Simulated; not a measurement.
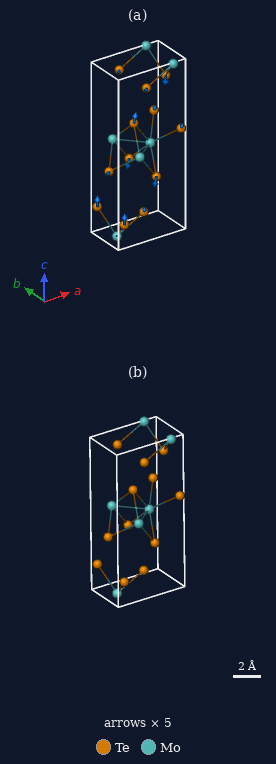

The structure of crystalline Te2Mo (set up in Pm) before (top) and after (bottom) a relaxation, at one scale. The blue arrows give the displacements (the part carried along by the change of the cell is left out), 5 times their true length.

The picture is a ball-and-stick view of the cell of the calculation, seen from a free direction.

These are results of an electronic-structure code, DFT LDA, scalar-relativistic, plane waves, PAW, not measurements.

Input file:
```yaml
crystal:
  lattice:
    - [6.3464495577, 0.0, 0.0]
    - [0.0, 3.49421554, 0.0]
    - [-0.5490254083, 0.0, 14.8561586148]
  atoms:
    - { symbol: Te, position: [0.41934698, 0.0, 0.90115399] }
    - { symbol: Te, position: [0.58109276, 0.5, 0.09854983] }
    - { symbol: Te, position: [0.90945389, 0.5, 0.86175202] }
    - { symbol: Te, position: [0.09104745, 0.0, 0.13792275] }
    - { symbol: Te, position: [0.43253951, 0.5, 0.63827401] }
    - { symbol: Te, position: [0.56720469, 0.0, 0.36206281] }
    - { symbol: Te, position: [0.93626097, 0.0, 0.59892358] }
    - { symbol: Te, position: [0.06308657, 0.5, 0.40139181] }
    - { symbol: Mo, position: [0.81900395, 0.0, 0.99308972] }
    - { symbol: Mo, position: [0.1814915, 0.5, 0.00653163] }
    - { symbol: Mo, position: [0.6797845, 0.5, 0.49352002] }
    - { symbol: Mo, position: [0.31968622, 0.0, 0.50682682] }
basis:
  ecutwfc: 420
kpoints:
  mp_grid: { grid: [6, 10, 4] }
hamiltonian:
  xc: lda
scf:
  occupations: { method: gaussian, width: 0.1 }
output:
  forces: true
  stress: true
  eigenvalues: true
  write_density: true
  write_potential: true
  elf: true
  volumetric_format: npy
relax:
  adjacent_minimum: "off"
  f_tol: 0.005
  max_steps: 80
  cell: { stress_tol: 0.05 }
```

Command:
```bash
dft run input.yaml --threads 2 --pin off --max-ram 5120MiB --backend cpu --events-out ev --progress --plain --runs-dir out
```

What changed between the two?

Answer. The run was cut off at its time limit before the relaxation converged, so the last structure is only a point on the way. Te4 moves most relative to the cell: 0.21 Å along +c. Largest moves by element: Te 0.21 Å, Mo 0.02 Å. The drawn cell changes as follows: a 6.346 → 6.289 Å (−0.9 %), b 3.494 → 3.441 Å (−1.5 %), c 14.866 → 13.356 Å (−10.2 %), β 92.1° → 93.3°; the volume changes by −12.4 %. Some distances before and after: Te1–Mo10 2.821 → 2.760 Å, Te1–Mo9 2.836 → 2.783 Å, Te3–Mo10 2.709 → 2.678 Å, Mo11–Mo12 2.889 → 2.858 Å. Within 0.06 Å the space group is P2_1/m at the start and P2_1/m at the end; at a tighter tolerance it can be lower. Over 6 accepted moves (7 points after the start) the energy falls by 0.419 eV per cell of the calculation. Largest force component: 0.4 eV/Å at the start, 0.04 eV/Å at the end. Pressure: −4.56 GPa at the start and −0.02 GPa at the end. The line search rejected the trial step at point 1 of the run, counted from 0.

Limits of the set-up: without a dispersion correction the spacing of layers or molecules that only dispersion holds together is unreliable.
